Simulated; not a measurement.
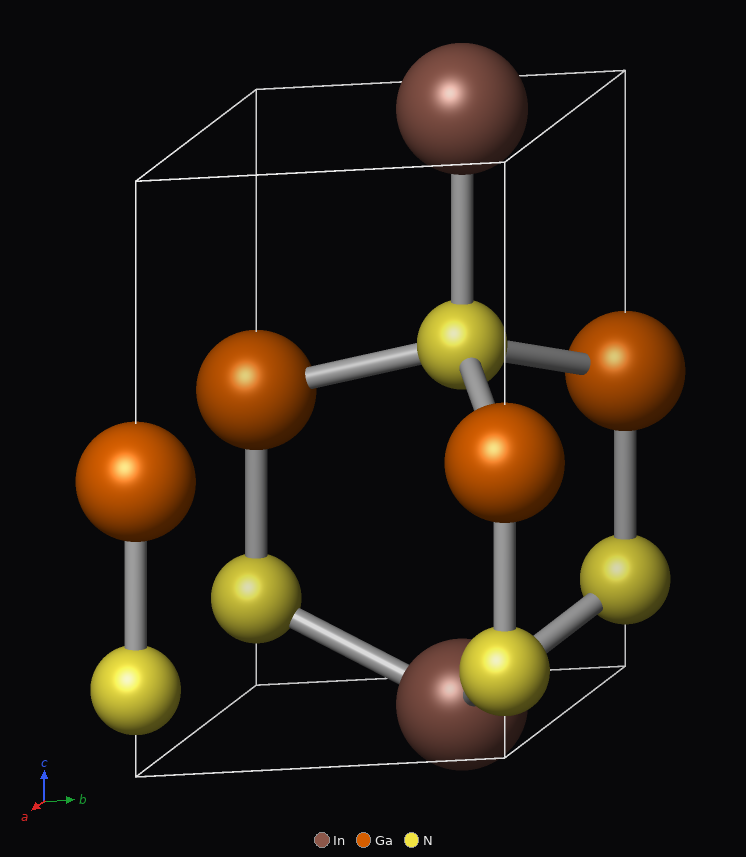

Shown here is a ball-and-stick view of the crystal, taken slightly off an axis. One unit cell is framed, with atoms on its boundary repeated.

The cell is given by a = 3.36 Å, b = 3.36 Å, c = 5.50 Å, α = 90.01°, β = 90.00°, γ = 120.04°.

Connected in the drawing: Ga–N up to 2.49 Å, In–N up to 2.70 Å (cut-off distances).

Q: Count the atoms and give the formula.

A: InGaN2. The cell holds 1 In, 1 Ga, 2 N, counting shared atoms by their share.

Q: What extended units do the bonds make?

A: The bonds build a three-dimensional framework.

It derives from a structure listed in the Materials Project. The picture shows the end point of a geometry optimisation with DFT r2SCAN, scalar-relativistic, plane waves, PAW.

Timing: the r2SCAN cell relaxation behind this (4 atoms in its input) needed 5.5 min on 2 threads of Arm Neoverse V2, with a peak memory of 1 GiB. The host was shared with other jobs. The program was a development build.
